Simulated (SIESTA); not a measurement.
# TiAl3: 7 runs along one coordinate

System: TiAl3 (Pmm2, 4 atoms in the cell).
Method: Kohn-Sham DFT of a periodic cell, LDA, PseudoDojo 0.4 standard, converted to PSML, no spin polarisation (SIESTA 5.4.2).

The 7 runs differ only in the geometry, by an even scaling of the cell at fixed fractional positions. The structure derives from a Materials Project entry.

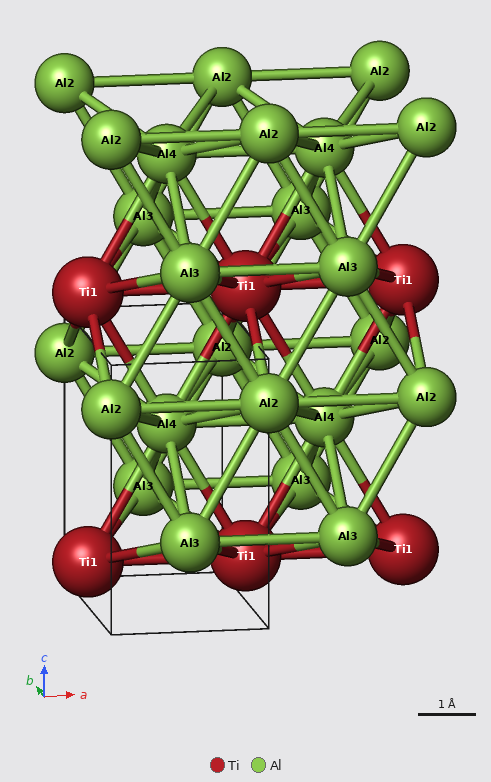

Figure 1. The structure of run 4 (ball-and-stick view of the cell of the calculation, repeated 2 × 1 × 2, seen slightly off an axis; atoms are numbered from 1 in the order of the input). An atom can appear more than once, as a periodic image.

**Input of run 4**
```
SystemName                      TiAl3
SystemLabel                     TiAl3
NumberOfSpecies                 2
NumberOfAtoms                   4
%block ChemicalSpeciesLabel
  1  22 Ti
  2  13 Al
%endblock ChemicalSpeciesLabel

LatticeConstant                 1.0 Ang
%block LatticeVectors
     2.8396770000     0.0000000000     0.0000000000
     0.0000000000     4.6812640000     0.0000000000
     0.0000000000     0.0000000000     4.9007420000
%endblock LatticeVectors
AtomicCoordinatesFormat         Fractional
%block AtomicCoordinatesAndAtomicSpecies
     0.0000000000     0.5000000000     0.1659160000  1  Ti
     0.0000000000     0.0000000000     0.8359000000  2  Al
     0.5000000000     0.0000000000     0.3309120000  2  Al
     0.5000000000     0.5000000000     0.6672710000  2  Al
%endblock AtomicCoordinatesAndAtomicSpecies

%block kgrid.MonkhorstPack
    9   0   0  0.0
    0   6   0  0.0
    0   0   6  0.0
%endblock kgrid.MonkhorstPack
XC.Functional                   LDA
XC.Authors                      PW92
PAO.BasisSize                   DZP
PAO.EnergyShift                 0.003 Ry
Mesh.Cutoff                     800 Ry
OccupationFunction              FD
ElectronicTemperature           0.05 eV
MaxSCFIterations                120
SCF.MustConverge                false
SCF.Mixer.Method                Pulay
SCF.Mixer.Weight                0.25
SCF.Mixer.History               8
SCF.DM.Tolerance                5.0e-05
SCF.H.Tolerance                 1.0e-03 eV
WriteForces                     true
Charge.Mulliken                 end
BandLinesScale                  ReciprocalLatticeVectors
%block BandLines
    1    0.000000   0.000000   0.000000  \Gamma
    9    0.500000   0.000000   0.000000  X
    6    0.500000   0.500000   0.000000  S
    9    0.000000   0.500000   0.000000  Y
    6    0.000000   0.000000   0.000000  \Gamma
    5    0.000000   0.000000   0.500000  Z
    9    0.500000   0.000000   0.500000  U
    6    0.500000   0.500000   0.500000  R
    9    0.000000   0.500000   0.500000  T
    6    0.000000   0.000000   0.500000  Z
    1    0.000000   0.500000   0.000000  Y
    5    0.000000   0.500000   0.500000  T
    1    0.500000   0.000000   0.500000  U
    5    0.500000   0.000000   0.000000  X
    1    0.500000   0.500000   0.000000  S
    5    0.500000   0.500000   0.500000  R
%endblock BandLines
%block PAO.Basis
  Ti 5
  n=3 0 2
    3.157 0.000
  n=4 0 2
    8.686 0.000
  n=3 1 2
    3.575 0.000
  n=4 1 1
    8.686
  n=3 2 2
    6.229 0.000
%endblock PAO.Basis
```

Command:
```bash
siesta TiAl3.fdf > TiAl3.out 2>&1
```

Lattice vectors (Å) and fractional positions of run 4:
```
   2.839677    0.000000    0.000000
   0.000000    4.681264    0.000000
   0.000000    0.000000    4.900742
Ti  0.000000  0.500000  0.165916
Al  0.000000  0.000000  0.835900
Al  0.500000  0.000000  0.330912
Al  0.500000  0.500000  0.667271
```

Run 6 has the same physical settings and fractional positions; its lattice vectors (Å) are:
```
   2.877045    0.000000    0.000000
   0.000000    4.742867    0.000000
   0.000000    0.000000    4.965233
```

**Results, with one run withheld**

```csv
run,volume per atom (Å³),"free energy per atom, from the lowest run given (meV)",pressure (GPa)
1,15.310,0.61,1.54
2,15.635,0.00,−0.87
3,15.961,4.02,−3.02
4,16.287,12.17,−4.93
5,16.612,24.00,−6.66
6,16.938,?,?
7,17.264,57.24,−9.54
```

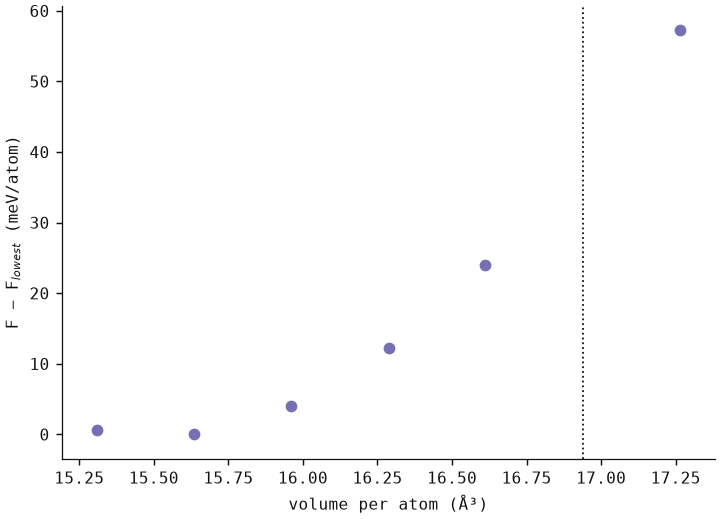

Figure 2. Free energy per atom of the runs given; the dotted line marks run 6.

What should run 6 give?

A cubic polynomial in V^(−2/3) (the Birch–Murnaghan form), fitted to the 6 runs given, misses them by at most 0.01 meV per atom. With x = V^(−2/3) − 0.15647 Å⁻², it reads F = 8.4496 − 4071.5 x + 4.6874e+05 x² + 6.2801e+05 x³ (meV per atom). At run 6 it gives 39.14 meV per atom, and the run itself gives 39.16. The slope of the fit gives a pressure −dF/dV of −8.20 GPa there, and the run prints −8.20 GPa. The fit has its minimum at 15.512 Å³ per atom, where V d²F/dV² gives 113 GPa. Cell shape and fractional positions are held, so this is the stiffness under even scaling; the relaxed bulk modulus wasn't computed.

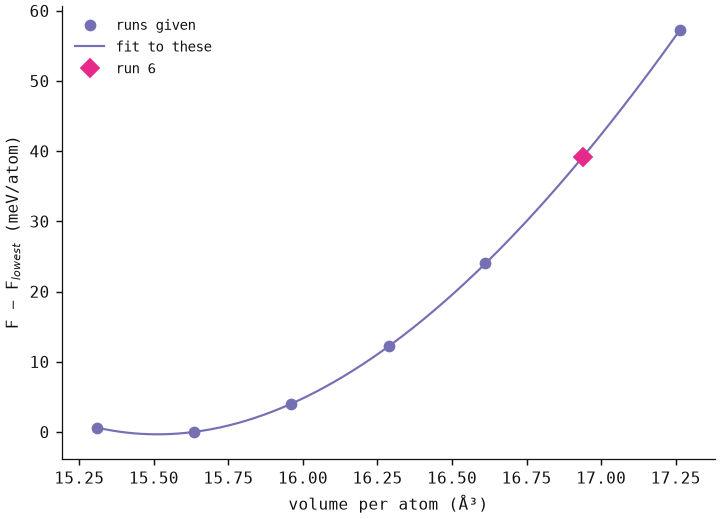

Figure 3. The fit and the withheld run.

**Some lines of the output (run 6)**
```
[...]
outcell: Cell volume (Ang**3)        :     67.7528
stepf: Fermi-Dirac step function
siesta: Etot    =     -1807.749435
siesta: FreeEng =     -1807.769246
        iscf     Eharris(eV)        E_KS(eV)     FreeEng(eV)     dDmax    Ef(eV) dHmax(eV)
siesta: E_KS(eV) =            -1808.2423
siesta: E_KS - E_eggbox =     -1808.2423
siesta: Etot    =     -1808.242341
siesta: FreeEng =     -1808.264991
siesta:         Fermi =      -6.569978
siesta: Cell volume =         67.752801 Ang**3
    Orbital volume contribution        =           6.985913 eV
```

Notes: Points of doubt noted for this run: mulliken charges of long orbitals. With a small basis of atomic orbitals these values can differ much from converged plane-wave results.

Wall time of the runs with 4 atoms in the input: LDA band structure, 5.2 min; LDA single point (6 runs), 5.2 to 5.6 min each. They ran on one thread of Arm Neoverse V1. The times give a sense of scale, and aren't a controlled comparison. The hosts were shared with other jobs, which can slow a run.
